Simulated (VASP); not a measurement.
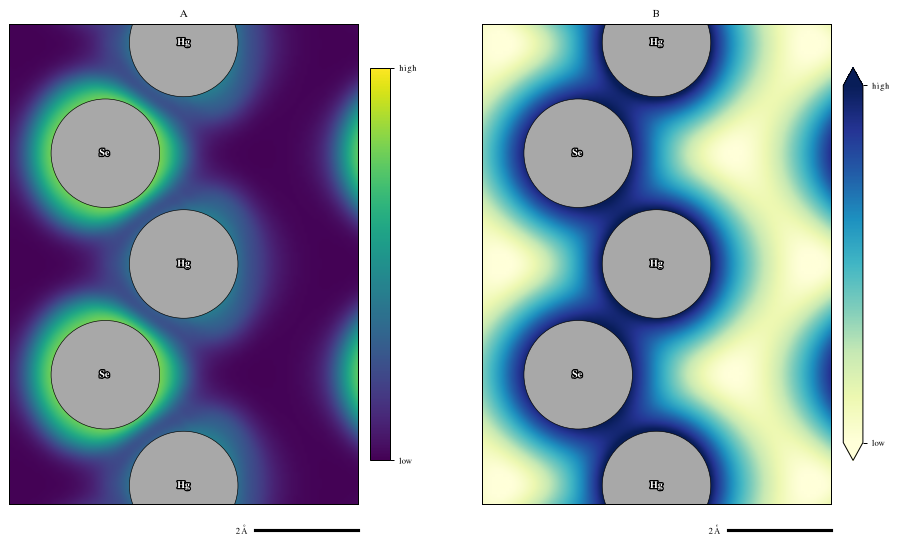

HgSe: 2 fields on the (011) plane of the conventional cell, with unlabelled colour scales. Grey discs cover the atomic cores.

Space group F-43m; computed pressure about 5 GPa in this cell.

Method: Kohn-Sham DFT of a periodic cell, PBE, VASP PAW PBE potentials, recommended in VASP 6.6.1.

### The panels show electron localisation function and valence pseudo-density in some order. Assign them.

Panel A: electron localisation function. Panel B: valence pseudo-density. From the grid: Hg–Se (2.63 Å): ρ at the midpoint is about 0.42 e/Å³; the ELF is about 0.35 at the midpoint.

Cost: the PBE single point behind this (2 atoms in its input) took 17 s (wall time) on one MPI rank of Intel Xeon Platinum 8259CL (Skylake/Cascade Lake). The host was shared, so the time is rough.
